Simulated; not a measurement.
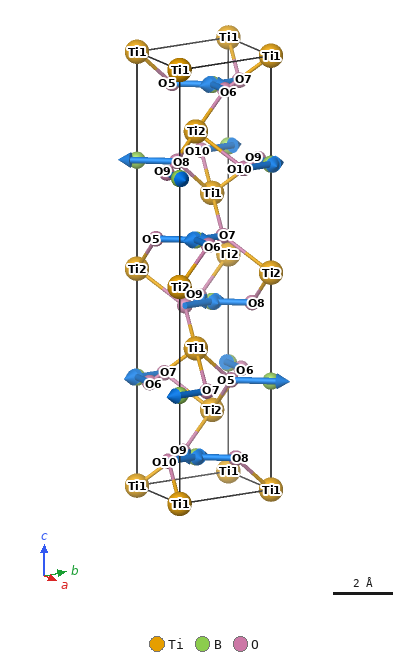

This is a relaxation of a crystal of TiBO3 (set up in R-3c) (coarse preliminary run). The starting structure is drawn; blue arrows show the displacements (the part carried along by the change of the cell is left out), magnified 50 times.

Style: ball-and-stick. Shown: the conventional cell (3 times the calculation's cell), slightly off an axis. Lengths and directions refer to the drawn axes.

Computed with DFT PBE+U, scalar-relativistic, plane waves, PAW. Set-up: plane-wave cutoff 420 eV; k-point mesh 6 × 6 × 6; occupations gaussian; smearing width 0.1 eV; U Ti 4.0 eV; collinear spin; cell and atoms relaxed; force threshold 0.05 eV/Å; at most 80 steps.

Atoms of which element are displaced furthest, and by how much?

Answer. Oxygen: up to 0.041 Å, against 0.000 Å for boron.

Describe the change and its energy.

Answer. The largest moves relative to the cell, 0.041 Å, are those of O atoms. B and Ti stay in place. The drawn cell changes as follows: a = b 4.672 → 4.779 Å (+2.3 %), c 14.949 → 14.919 Å (−0.2 %); the volume changes by +4.4 %. Among the contacts that change: O–Ti 2.064 → 2.112 Å, B–O 1.394 → 1.385 Å. Among the angles between lasting bonds that change: Ti–O–Ti 125.7° → 123.2°. The space group stays R-3c (No. 167). The energy falls by 0.226 eV per cell of the calculation in 2 accepted moves (3 points after the start). Largest force component: 1 eV/Å at the start, 0.0013 eV/Å at the end. Pressure: 7.10 GPa at the start and 0.28 GPa at the end. At 1 point the geometry stayed and the basis and grid were re-selected for the new cell (energy shift of 25.3 meV per cell of the calculation at most each time). Cost: 37 s on 2 threads of Intel(R) Xeon(R) Platinum 8488C (Sapphire Rapids), with other jobs on the host, peak memory 0.74 GiB.
